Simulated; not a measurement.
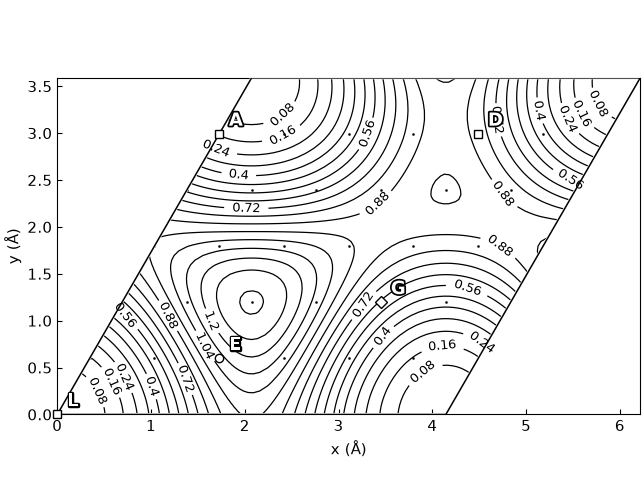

InP (F-43m, No. 216; 6 atoms in the cell). The crystal above one (1 -1 1) plane is slid rigidly over the crystal below it (one fault a cell, nothing relaxed). Places are given modulo a cell vector. The map is drawn in real space over the plane of the slide. Grid: 6 × 6 points; 10 points were computed and 26 follow by symmetry. All energies are given in J/m² relative to the lowest grid point. The reference cell is the one listed in the database, not relaxed at this level. These are results of DFT PBE, scalar-relativistic, plane waves, PAW, not measurements. Settings: cutoff 420 eV, k-mesh 8×8×3 in the order of the run's cell vectors, gaussian smearing 0.05 eV, no spin polarisation.

The picture shows contour lines labelled in J/m², dots at the grid points, the outline of one cell of the plane, lettered points. Between grid points the surface is interpolated.

### What kind of point is each of G, L: minimum, saddle, maximum or slope?

G: on a slope; L: minimum. (In these two coordinates alone; a stationary point may lie a little off the grid point.)

### Rank the lettered points by energy, lowest first.

L (0.00 J/m²), A (0.15 J/m²), G (0.63 J/m²), D (0.85 J/m²), E (1.08 J/m²).
